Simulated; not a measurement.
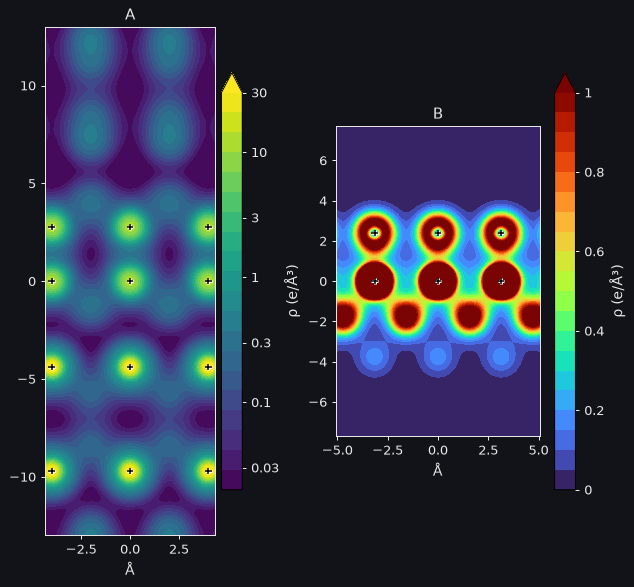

The valence charge density (pseudo) of 2 systems, each on a plane through atoms (crosses mark nuclei in the plane).

Theory: DFT PBEsol, scalar-relativistic, plane waves, PAW.

System 1: InSe, the (100) plane of the conventional cell. Space group R3m.

System 2: WS2, the (010) plane of the conventional cell. Space group P1; a cell that goes back to a database of computed crystals (as listed there, or changed since), not necessarily the ambient phase; not relaxed (largest force 1.9 eV/Å).

```
CELL_PARAMETERS angstrom
-1.57289 2.72432 0.00000
-10.09275 -4.31342 -7.06449
-10.09275 -4.31342 9.88893
ATOMIC_POSITIONS crystal
W 0.84725 0.51392 0.65275
W 0.03473 0.95139 0.96528
W 0.63890 0.80557 0.86110
W 0.24308 0.65974 0.75692
S 0.38198 0.55773 0.52560
S 0.56945 0.99521 0.83813
S 0.17363 0.84938 0.73395
S 0.77780 0.70356 0.62978
S 0.38198 0.37288 0.71045
S 0.56945 0.81036 0.02297
S 0.17363 0.66453 0.91880
S 0.77780 0.51871 0.81462
```

Match each panel to its system.

Answer. Panel A is system 1, InSe: the plane holds In and Se. In–In (2.78 Å): the density is about 0.34 e/Å³ at the midpoint. Panel B is system 2, WS2: the plane holds W and S. W–S (2.40 Å): ρ is about 0.63 e/Å³ halfway.

Of two timed runs behind this (PBEsol single point; inputs of 4 to 12 atoms), the shorter took 39 s of wall time and the longer 2.8 min, on 1 to 2 threads of Intel Xeon 6975P-C (Granite Rapids). Launch command of the longer: `dft run input.yaml --threads 1 --pin off --max-ram 2560MiB --backend cpu --events-out ev --progress --plain --runs-dir out`. The hosts were shared with other jobs. The program was a development build.
